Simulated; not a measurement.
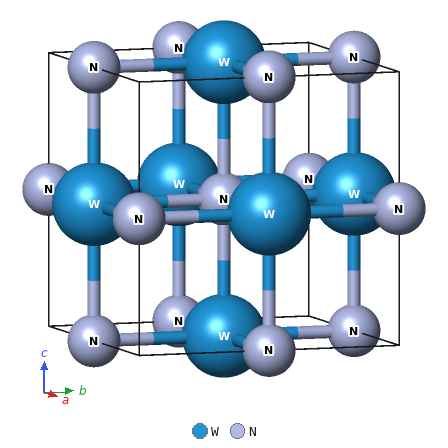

System: W₃N₄, space group Pm-3m (No. 221). The picture shows the cell.

Starting cell:
```xyz
7
Lattice="4.2161 0.0000 0.0000 0.0000 4.2161 0.0000 0.0000 0.0000 4.2161" Properties=species:S:1:pos:R:3 pbc="T T T"
W     2.1081    2.1081    0.0000
W     0.0000    2.1081    2.1081
W     2.1081    0.0000    2.1081
N     2.1081    2.1081    2.1081
N     2.1081    0.0000    0.0000
N     0.0000    2.1081    0.0000
N     0.0000    0.0000    2.1081
```

Calculation: homogeneous strain of a crystal along one Voigt pattern with engineering shear, fractional coordinates fixed, by plane-wave density functional theory with PAW datasets, free energies less that of the undisturbed cell, pressure positive in compression; scalar-relativistic. Level: PBE, no spin polarisation.

wave cutoff 420 eV; k mesh 10×10×10; occupations Gaussian; smearing width 0.15 eV; k shift (0, 0, 0) (mesh steps); start relaxed; strain pattern (0, 0, 1, 0, 0, 0) (xx yy zz yz xz xy with engineering shear).

Describe the result: the energy change, tensile stress summed over the strain pattern and pressure against strain. The strain takes the values −0.0200, −0.0150, −0.0100, −0.0050, 0.0000, 0.0050, 0.0100, 0.0150, 0.0175, 0.0200.

The energy rises on both sides of the starting structure, which is therefore the lowest of these points. The energy change is 10.24 meV/atom at strain −0.0200 and 8.84 meV/atom at 0.0200; the lowest computed point is at strain 0.0000 (0.00 meV/atom), in a single well. The tensile stress summed over the strain pattern rises from −16.3 GPa at strain −0.0200 to 12.5 GPa at 0.0200, and changes sign near −0.0002. The pressure falls from 7.5 GPa at strain −0.0200 to −6.4 GPa at 0.0200, and changes sign near −0.0005. The slope of stress against strain at the start, which at zero pressure is the clamped-ion constant C33, is 707 GPa.

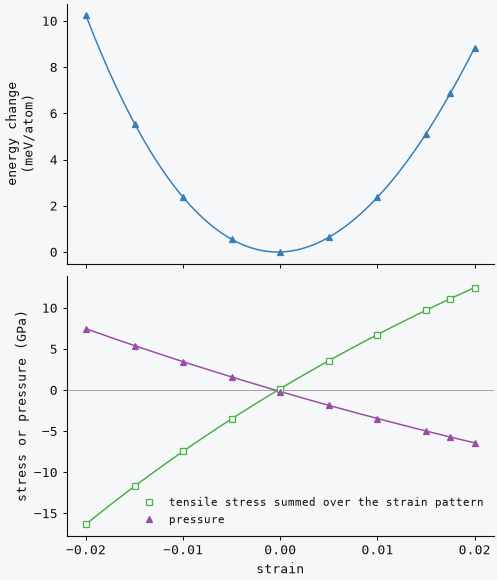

Timing: 10 of the runs behind this (PBE single point; inputs of 7 atoms) needed 4.3 to 8.1 s of wall time each (median 4.7 s), on 2 threads of Intel Xeon 6975P-C (Granite Rapids) or Intel Xeon at 2.5 GHz (Skylake/Cascade Lake). Launch command: `dft run input.yaml --threads 2 --pin off --max-ram 5120MiB --backend cpu --events-out ev --progress --plain --runs-dir out`. The hosts were shared, and the program was a development build.
